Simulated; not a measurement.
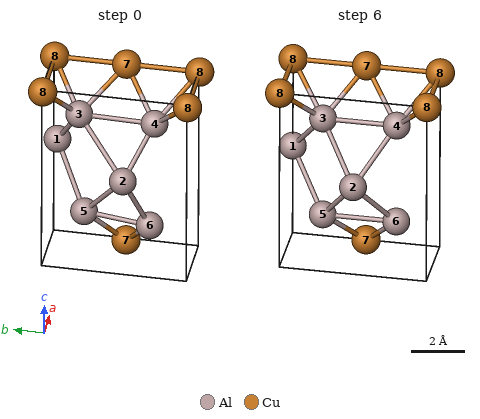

The structure of crystalline Al3Cu (set up in P1) (coarse preliminary run) before (left) and after (right) a relaxation, at one scale.

Style: ball-and-stick. Shown: the cell of the calculation, from a free direction.

Computed with an electronic-structure code, DFT PBE, scalar-relativistic, plane waves, PAW. (plane-wave cutoff 420 eV; k-point mesh 8 × 4 × 4; occupations gaussian; smearing width 0.2 eV; no spin polarisation; cell and atoms relaxed; force threshold 0.025 eV/Å; at most 60 steps)

Question: Summarise the run.

Answer: Over 5 accepted moves (6 points after the start) the energy falls by 118 meV per atom. Largest force component: 1.7 eV/Å at the start, 0.0011 eV/Å at the end. Pressure: 4.26 GPa at the start and 0.01 GPa at the end. At 1 point the geometry stayed and the basis and grid were re-selected for the new cell (energy shift of less than 0.05 meV per atom at most each time). The largest move relative to the cell is that of Al2, 0.37 Å along [−3 3 −1]. By element the largest moves are Al 0.37 Å, Cu 0.09 Å. The volume changes by −0.3 %, with a 2.772 → 2.742 Å (−1.1 %), b 5.682 → 5.746 Å (+1.1 %), c 7.699 → 7.663 Å (−0.5 %), α 89.8° → 90.0°, β 88.9° → 90.0°, γ 87.7° → 90.0°. Among the contacts that change: Al1–Al6 3.451 → 2.899 Å, Al1–Al6 (another image) 3.413 → 2.900 Å, Al2–Al4 2.527 → 2.899 Å, Al1–Al3 2.553 → 2.900 Å. The space group (tolerance 0.01 Å) goes from P1 (No. 1) to Pmmm (No. 47).

The PBE cell relaxation behind this (8 atoms in its input) took 3.5 min of wall time on one thread of Arm Neoverse V2, with a peak memory of 0.49 GiB. Launch command: `dft run input.yaml --threads 1 --pin off --max-ram 2560MiB --backend cpu --events-out ev --progress --plain --runs-dir out`. The host was shared with other jobs. The program was a development build.
